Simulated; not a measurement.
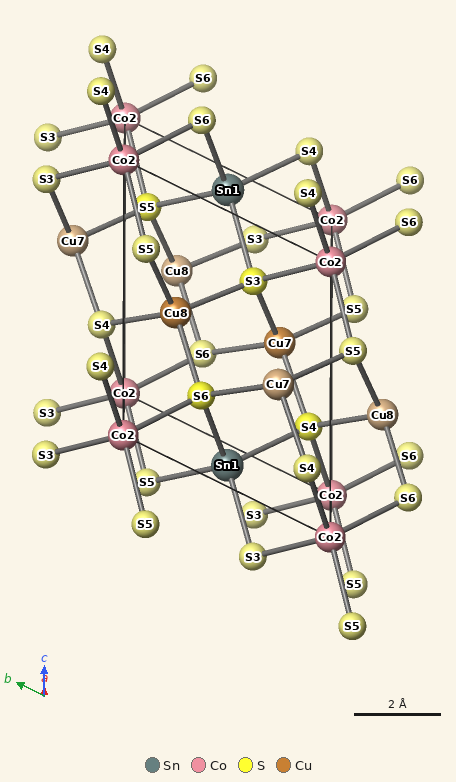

The structure (ball-and-stick view of the cell of the calculation, seen at an oblique angle; neighbours outside the cell are drawn fainter; atoms are numbered from 1 in the order of the input). Near neighbours in the crystal (not all of them lie inside the picture): Sn has 4 S at 2.45 Å; Co has 4 S at 2.36 Å; S has 1 Co at 2.36 Å, 2 Cu at 2.30 Å and 1 Sn at 2.45 Å; Cu has 4 S at 2.30 Å.

**CoCu₂SnS₄: a changed input and its effect**

System: CoCu₂SnS₄ (I-42m, 8 atoms in the cell, total charge +1).
Method of run 1: DFT with PBE, PAW plane waves, no spin polarisation.

The structure derives from an entry of the Crystallography Open Database. Text and figures count atoms from 1; the logs count them from 0 in places.

The input, run 1:
```yaml
crystal:
  lattice:
    - [0.0, 5.434341, 0.0]
    - [5.434341, 0.0, 0.0]
    - [2.71717, 2.71717, -5.433233]
  atoms:
    - { symbol: Sn, position: [0.5, 0.5, 0.0] }
    - { symbol: Co, position: [0.0, 0.0, 0.0] }
    - { symbol: S, position: [0.3753, 0.3753, 0.7336] }
    - { symbol: S, position: [0.6247, 0.1089, 0.2664] }
    - { symbol: S, position: [0.8911, 0.8911, 0.7336] }
    - { symbol: S, position: [0.1089, 0.6247, 0.2664] }
    - { symbol: Cu, position: [0.75, 0.25, 0.5] }
    - { symbol: Cu, position: [0.25, 0.75, 0.5] }
  symmetry: { tolerance: 0.0003 }
kpoints:
  mp_grid: { grid: [4, 4, 4], shift: [0, 0, 0] }
magnetization:
  spin_polarized: false
scf:
  occupations: { method: fermi_dirac, width: 0.1063 }
hamiltonian:
  pseudopotentials: { kind: paw }
  xc: pbe
total_charge: 1
basis:
  ecutwfc: 420
output:
  forces: true
  stress: true
  eigenvalues: true
```

Command:
```bash
dft run input.yaml --threads 1 --pin off --max-ram 2560MiB --backend cpu --events-out ev --progress --plain --runs-dir out
```

Hardware: 1 thread of an Arm (aarch64) CPU, shared host.

Output, shortened to warnings, some set-up lines, iterations and results (run 1):
```
Basis set: ecut = 420 eV, 3083 PW (Γ), exchange–correlation on 80×80×90 points (8 copies of the dense FFT grid, shifted against one another)
Symmetry: 8 space group operations
k-points: 13 of 64 (time reversal used)
Initial density: superposition of atomic densities (neutral atoms scaled as one to the charged cell's electrons: chi_scale 0, normalization atom), corrected by the library's trained network
[...]
SCF iter   1: F=—  HF=-28022.362262 eV  |F-HF|=—  |Δ(HF+E_count)|=         —  Δρ=1.51e-1  dr2=2.83e1  ethr=1.77e-3  ⟨swp⟩=6.3  Hψ=2928  notcnv=0  defer=14
SCF iter   2: F=—  HF=-28021.886109 eV  |F-HF|=—  |Δ(HF+E_count)|=   4.76e-1  Δρ=2.12e-1  dr2=6.06e1  ethr=1.77e-3  ⟨swp⟩=3.1  Hψ=1794  notcnv=0  defer=33  recentre
SCF iter   3: F=—  HF=-28019.168117 eV  |F-HF|=—  |Δ(HF+E_count)|=    2.72e0  Δρ=5.53e-2  dr2=3.84e0  ethr=1.77e-3  ⟨swp⟩=3.3  Hψ=1815  notcnv=0  defer=24
SCF iter   4: F=—  HF=-28018.796936 eV  |F-HF|=—  |Δ(HF+E_count)|=   3.71e-1  Δρ=1.90e-2  dr2=5.32e-1  ethr=1.77e-3  ⟨swp⟩=2.0  Hψ=1115  notcnv=0  defer=31
SCF iter   5: F=—  HF=-28018.770650 eV  |F-HF|=—  |Δ(HF+E_count)|=   2.63e-2  Δρ=1.09e-2  dr2=1.59e-1  ethr=5.78e-4  ⟨swp⟩=2.0  Hψ=984  notcnv=0  defer=31
SCF iter   6: F=—  HF=-28018.773593 eV  |F-HF|=—  |Δ(HF+E_count)|=   2.94e-3  Δρ=1.88e-3  dr2=2.08e-3  ethr=1.73e-4  ⟨swp⟩=2.2  Hψ=888  notcnv=0  defer=26
SCF iter   7: F=—  HF=-28018.773730 eV  |F-HF|=—  |Δ(HF+E_count)|=   1.37e-4  Δρ=1.26e-3  dr2=2.13e-3  ethr=2.27e-6  ⟨swp⟩=2.0  Hψ=1282  notcnv=0  defer=26
SCF iter   8: F=—  HF=-28018.773759 eV  |F-HF|=—  |Δ(HF+E_count)|=   2.86e-5  Δρ=2.56e-4  dr2=9.01e-5  ethr=2.27e-6  ⟨swp⟩=1.0  Hψ=702  notcnv=0  defer=26
SCF iter   9: F=—  HF=-28018.773780 eV  |F-HF|=—  |Δ(HF+E_count)|=   2.11e-5  Δρ=5.20e-5  dr2=3.58e-6  ethr=9.79e-8  ⟨swp⟩=2.3  Hψ=895  notcnv=0  defer=26
SCF iter  10: F=—  HF=-28018.773781 eV  |F-HF|=—  |Δ(HF+E_count)|=   1.70e-6  Δρ=1.91e-5  dr2=3.74e-7  ethr=3.89e-9  ⟨swp⟩=2.0  Hψ=1018  notcnv=0  defer=26
SCF iter  11: F=—  HF=-28018.773782 eV  |F-HF|=—  |Δ(HF+E_count)|=   1.26e-7  Δρ=2.40e-5  dr2=8.80e-7  ethr=1.09e-10  ⟨swp⟩=12.0  Hψ=3289  notcnv=0
SCF iter  12: F=—  HF=-28018.773782 eV  |F-HF|=—  |Δ(HF+E_count)|=   1.95e-8  Δρ=1.15e-5  dr2=1.94e-7  ethr=4.06e-10  ⟨swp⟩=1.0  Hψ=702  notcnv=0
SCF iter  13: F=-28018.773782 eV  HF=-28018.773782 eV  |F-HF|=6.22e-9  |Δ(HF+E_count)|=   4.94e-9  Δρ=2.12e-6  dr2=6.59e-9  ethr=1.09e-10  ⟨swp⟩=3.5  Hψ=1987  notcnv=0
SCF 1 converged in 13 iterations: F = -28018.773782 eV  dr2 = 6.59e-9
SCF converged after 13 iterations
Free energy (F): -28018.773782 eV
Harris-Foulkes:  -28018.773782 eV  (|F-HF|=6.22e-9)
Internal energy: -28018.466981 eV  (E = F + TS)
E sigma→0 (E₀):  -28018.620381 eV
Entropy (-TS):   -0.306801 eV (-38.350 meV/atom)
Fermi energy:    7.799514 eV
--- Per-component energies (eV) ---
  E_band       = -1559.631622
  E_kinetic    = 1642.406550
  E_local      = -17113.440899  (includes V_loc(G=0)·N_el)
  E_nonlocal   = 1323.990652
  E_hartree    = 7612.868990
  E_xc         = -1091.773197
  E_vxc        = -859.582482  (∫ρ·V_xc dr)
  E_paw        = -11385.229662  (= ΣΔE_a)
  E_vpaw       = -1778.749220  (= ΣTr[D̂ρ^β])
  E_aug_tail   = 0.000628  (compensation charges beyond the density's cutoff)
  E_ewald      = -9007.290042
  E_smearing   = -0.306801  (= −TS)
  E_closure    = 0.000000  (closes the sum)
  E_deformation_potential = 13.782528  (in the stress; not in F)
  Σ components = -28018.773782   (vs F -28018.773782, Δ=0.00e0)
--- Forces (eV/Å), atoms counted from 1 ---
  atom   1  Sn     0.00000000    -0.00000000    -0.00000000
  atom   2  Co     0.00000000    -0.00000000    -0.00000000
  atom   3  S     -0.87017921    -0.87017921    -0.32857736
  atom   4  S     -0.87017918     0.87017921     0.32857744
  atom   5  S      0.87017918     0.87017918    -0.32857752
  atom   6  S      0.87017921    -0.87017918     0.32857744
  atom   7  Cu    -0.00000000    -0.00000000     0.00000000
  atom   8  Cu    -0.00000000    -0.00000000     0.00000000
  max |Σ_I F_I| component: 1.04e-16 eV/Å
--- Stress (GPa, compression-positive) ---
       -2.028315      -0.000000      -0.000000
       -0.000000      -2.028315      -0.000000
       -0.000000      -0.000000      -2.723071
  P = ⅓ Tr σ = -2.2599 GPa (-22.599 kbar)
```

The input of run 2 differs as follows (lines with − go, lines with + come):
```diff
+  hubbard: { sites: [{ species: Co, l: d, u_eff: 8.0 }], double_counting: amf }
+  write_density: true
+  write_potential: true
+  elf: true
+  volumetric_format: npy
```

What does this change do to the results?

The total energies belong to different models, so their difference says nothing on which is more stable or more accurate. The pressure goes from −2.26 to −0.29 GPa. The largest force goes from 1.274 to 0.882 eV/Å. The SCF takes 22 iterations against 13. The two runs start from different initial densities, which also moves the count.

Output, shortened to warnings, some set-up lines, iterations and results (run 2):
```
Basis set: ecut = 420 eV, 3083 PW (Γ), exchange–correlation on 80×80×90 points (8 copies of the dense FFT grid, shifted against one another)
Symmetry: 8 space group operations
k-points: 13 of 64 (time reversal used)
Initial density: superposition of atomic densities (chi_scale 0.1, normalization cell, long waves of neutral atoms scaled as one to the charged cell's electrons under a Hubbard term (reshape's long-wave potential 0.00 eV rms, …
[...]
SCF iter   1: F=—  HF=-28032.059818 eV  |F-HF|=—  |Δ(HF+E_count)|=         —  Δρ=2.69e-1  dr2=1.07e2  ethr=3.10e-3  ⟨swp⟩=6.3  Hψ=2758  notcnv=0  defer=8
SCF iter   2: F=—  HF=-28045.810009 eV  |F-HF|=—  |Δ(HF+E_count)|=    1.38e1  Δρ=5.65e-1  dr2=4.42e2  ethr=3.10e-3  ⟨swp⟩=7.7  Hψ=2762  notcnv=1  defer=32  recentre
SCF iter   3: F=—  HF=-28020.405244 eV  |F-HF|=—  |Δ(HF+E_count)|=    2.54e1  Δρ=1.13e-1  dr2=2.74e1  ethr=3.10e-3  ⟨swp⟩=6.3  Hψ=2185  notcnv=0  defer=1
SCF iter   4: F=—  HF=-28019.417365 eV  |F-HF|=—  |Δ(HF+E_count)|=   9.88e-1  Δρ=3.69e-2  dr2=2.77e0  ethr=3.10e-3  ⟨swp⟩=2.0  Hψ=947  notcnv=0  defer=30
SCF iter   5: F=—  HF=-28019.430858 eV  |F-HF|=—  |Δ(HF+E_count)|=   1.35e-2  Δρ=2.57e-2  dr2=1.52e0  ethr=3.01e-3  ⟨swp⟩=2.1  Hψ=1087  notcnv=0  defer=30
[... 13 lines ...]
SCF iter  19: F=—  HF=-28020.993953 eV  |F-HF|=—  |Δ(HF+E_count)|=   9.19e-6  Δρ=2.91e-5  dr2=1.46e-6  ethr=1.06e-7  ⟨swp⟩=1.1  Hψ=731  notcnv=0  defer=26
SCF iter  20: F=—  HF=-28020.993953 eV  |F-HF|=—  |Δ(HF+E_count)|=   2.20e-7  Δρ=1.44e-5  dr2=3.20e-7  ethr=1.59e-9  ⟨swp⟩=2.0  Hψ=1002  notcnv=0  defer=26
SCF iter  21: F=—  HF=-28020.993953 eV  |F-HF|=—  |Δ(HF+E_count)|=   7.49e-8  Δρ=1.56e-5  dr2=3.32e-7  ethr=3.48e-10  ⟨swp⟩=2.0  Hψ=989  notcnv=0  defer=26
SCF iter  22: F=-28020.993953 eV  HF=-28020.993953 eV  |F-HF|=6.40e-9  |Δ(HF+E_count)|=   8.21e-9  Δρ=3.06e-6  dr2=1.74e-8  ethr=1.09e-10  ⟨swp⟩=13.5  Hψ=5404  notcnv=0
SCF 1 converged in 22 iterations: F = -28020.993953 eV  dr2 = 1.74e-8
SCF converged after 22 iterations
Free energy (F): -28020.993953 eV
Harris-Foulkes:  -28020.993953 eV  (|F-HF|=6.40e-9)
Internal energy: -28020.885607 eV  (E = F + TS)
E sigma→0 (E₀):  -28020.939780 eV
Entropy (-TS):   -0.108346 eV (-13.543 meV/atom)
Fermi energy:    7.967088 eV
--- Per-component energies (eV) ---
  E_band       = -1578.768837
  E_kinetic    = 1641.757638
  E_local      = -17095.330396  (includes V_loc(G=0)·N_el)
  E_nonlocal   = 1321.350541
  E_hartree    = 7598.317364
  E_xc         = -1092.446301
  E_vxc        = -860.436361  (∫ρ·V_xc dr)
  E_hubbard    = -4.007327  (on-site DFT+U / exact-exchange correction)
  E_vhub       = -8.014562  (the Hubbard potential's part of the band-sum identity)
  E_paw        = -11383.237713  (= ΣΔE_a)
  E_vpaw       = -1774.732759  (= ΣTr[D̂ρ^β])
  E_aug_tail   = 0.000628  (compensation charges beyond the density's cutoff)
  E_ewald      = -9007.290042
  E_smearing   = -0.108346  (= −TS)
  E_closure    = -0.000000  (closes the sum)
  E_deformation_potential = 13.782528  (in the stress; not in F)
  Σ components = -28020.993953   (vs F -28020.993953, Δ=0.00e0)
DFT+U double counting: amf (around mean field; hamiltonian.hubbard.double_counting)
--- Forces (eV/Å), atoms counted from 1 ---
  atom   1  Sn    -0.00000000    -0.00000000     0.00000000
  atom   2  Co    -0.00000000     0.00000000     0.00000000
  atom   3  S     -0.59535824    -0.59535824     0.26161040
  atom   4  S     -0.59535826     0.59535824    -0.26161034
  atom   5  S      0.59535826     0.59535826     0.26161029
  atom   6  S      0.59535824    -0.59535826    -0.26161034
  atom   7  Cu    -0.00000000     0.00000000     0.00000000
  atom   8  Cu    -0.00000000    -0.00000000    -0.00000000
  max |Σ_I F_I| component: 1.01e-16 eV/Å
--- Stress (GPa, compression-positive) ---
       -1.166541       0.000000       0.000000
        0.000000      -1.166541       0.000000
        0.000000       0.000000       1.456187
  P = ⅓ Tr σ = -0.2923 GPa (-2.923 kbar)
Occupation matrices written to [file]
```

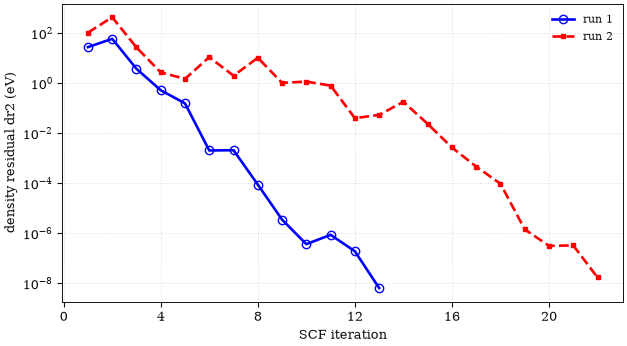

Convergence of the two runs: density residual dr2 against the SCF iteration. Run 1 takes 13 iterations in all, and run 2 takes 22.

The two runs side by side:

```tsv
quantity	run 1	run 2
outcome	converged	converged
free energy per atom (eV)	−3502.3467	−3502.6242
energy per atom, smearing taken to zero (eV)	−3502.3275	−3502.6175
pressure (GPa)	−2.26	−0.29
largest force (eV/Å)	1.274	0.882
SCF iterations	13	22
irreducible k-points	13	13
plane waves at Γ	3083	3083
wall time (shared host)	16 s	30 s
```

For both runs: The run has no spin polarisation, so a magnetic state may lie lower.
